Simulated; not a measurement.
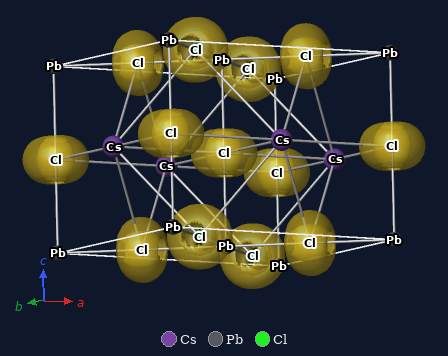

The picture shows: CsPbCl3. Isosurface of the ELF at 0.85 (yellow), seen at an oblique angle. Core shells and regions of very low density are left out. Sticks mark near contacts.

Space group C2/m (the run itself found C2); a structure from a database of computed crystals, not necessarily the ambient phase; changed on purpose from its base cell (strain -0.0750 x Voigt [0, 0, 0, 1, 0, 0], atoms carried along).

Computed with DFT PBEsol, scalar-relativistic, plane waves, PAW.

Core electrons are frozen (PAW), and the valence fields are smoothed inside the atomic spheres.

```cif
data_structure
_symmetry_space_group_name_H-M 'P 1'
_symmetry_Int_Tables_number 1
_cell_length_a 7.6656
_cell_length_b 7.9464
_cell_length_c 5.8179
_cell_angle_alpha 90.000
_cell_angle_beta 91.429
_cell_angle_gamma 90.000
_cell_volume 354.28
loop_
_atom_site_label
_atom_site_type_symbol
_atom_site_fract_x
_atom_site_fract_y
_atom_site_fract_z
_atom_site_occupancy
Cs1 Cs 0.00000 0.50000 0.50000 1
Cs2 Cs 0.50000 0.00000 0.50000 1
Pb1 Pb 0.00000 0.00000 0.00000 1
Pb2 Pb 0.50000 0.50000 0.00000 1
Cl1 Cl 0.25008 0.24992 0.00017 1
Cl2 Cl 0.75008 0.74992 0.00017 1
Cl3 Cl 0.00000 0.00017 0.50000 1
Cl4 Cl 0.50000 0.50017 0.50000 1
Cl5 Cl 0.24992 0.74992 0.99983 1
Cl6 Cl 0.74992 0.24992 0.99983 1
```

**What do the ELF domains correspond to?**

The ELF exceeds this value in six regions wrapped around Cl (the valence shell of each), counted in one cell of 10 atoms. Any copies at cell faces, edges or corners count once. Profiles from the grid: Pb–Cl (2.76 Å): the ELF peaks at about 0.85 in the valence shell of Cl, 0.8 Å from its nucleus, and drops to about 0.20 between the two atoms. Cs–Cl (3.83 Å): the ELF is about 0 at the midpoint: a closed-shell, largely ionic contact.

**Does the calculation give a band gap?**

It is gapped, with a Kohn–Sham gap of 1.5 eV on the k-point mesh, an upper bound to the gap of this method.

Time and hardware: the PBEsol single point behind this (5 atoms in its input) took 72 s of wall time on one thread of Intel Xeon at 2.5 GHz (Skylake/Cascade Lake), with a peak memory of 0.56 GiB. Launch command: `dft run input.yaml --threads 1 --pin off --max-ram 2560MiB --backend cpu --events-out ev --progress --plain --runs-dir out`. The host was shared with other jobs. The program was a development build.
